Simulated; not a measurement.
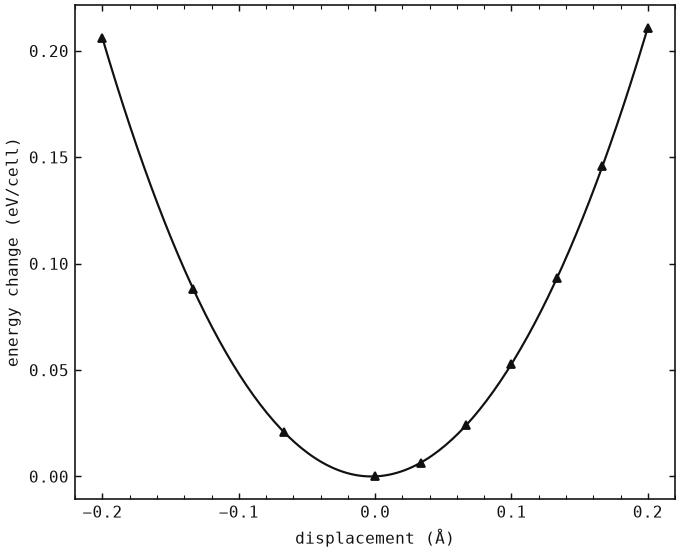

Plotted: energy change against displacement for ZnO, space group P6_3mc (No. 186).

Starting cell:
```
CELL_PARAMETERS angstrom
3.24940 0.00000 0.00000
-1.62470 2.81406 0.00000
0.00000 0.00000 5.20380
ATOMIC_POSITIONS crystal
Zn 0.33333 0.66667 0.00000
Zn 0.66667 0.33333 0.50000
O 0.33333 0.66667 0.38210
O 0.66667 0.33333 0.88210
```

Calculation: one atom of a crystal moved along a line, all else fixed, by plane-wave density functional theory with PAW datasets, free energies less that of the undisturbed cell, pressure positive in compression; scalar-relativistic. Level: r2SCAN, no spin polarisation.

wave cutoff 500 eV; k mesh 12×12×6; occupations Gaussian; smearing width 0.05 eV; k shift (0, 0, 0) (mesh steps); start as given; moved atom 1; direction (−0.5065, −0.2924, −0.8111) (Cartesian unit vector).

From this curve and the settings, what does the calculation give for the force along the direction (sum over moved atoms), pressure and gap on the k mesh at the same points?

The force along the direction (sum over moved atoms) falls from 2.18 eV/Å at displacement −0.2000 Å to −2.15 eV/Å at 0.2000 Å, and changes sign near −0.003 Å. The pressure goes from 0.658 GPa at displacement −0.2000 Å to 0.744 GPa at 0.2000 Å, not monotonically, with a low of −1.089 GPa at 0.0000 Å, and changes sign near −0.155 Å and 0.154 Å. The gap on the k mesh stays open and runs from 1.160 eV at displacement −0.2000 Å to 1.172 eV at 0.2000 Å, with its largest value, 1.233 eV, at 0.0000 Å.

| displacement (Å) | force along the direction (sum over moved atoms) (eV/Å) | pressure (GPa) | gap on the k mesh (eV) |
| --- | --- | --- | --- |
| −0.2000 | 2.18 | 0.658 | 1.160 |
| −0.1333 | 1.37 | −0.319 | 1.196 |
| −0.0667 | 0.65 | −0.897 | 1.221 |
| 0.0000 | −0.03 | −1.089 | 1.233 |
| 0.0333 | −0.36 | −1.039 | 1.226 |
| 0.0667 | −0.69 | −0.890 | 1.218 |
| 0.1000 | −1.04 | −0.641 | 1.208 |
| 0.1333 | −1.39 | −0.288 | 1.197 |
| 0.1667 | −1.76 | 0.172 | 1.185 |
| 0.2000 | −2.15 | 0.744 | 1.172 |

Caveats: reference crystal is not relaxed.

Timing: 10 of the runs behind this (r2SCAN single point; inputs of 4 atoms) needed 11 to 15 s of wall time each (median 13 s), on 2 threads of Arm Neoverse V1 or Intel Xeon 6975P-C (Granite Rapids). Launch command: `dft run input.yaml --threads 2 --pin off --max-ram 5120MiB --backend cpu --events-out ev --progress --plain --runs-dir out`. The hosts were shared with other jobs. The program was a development build.
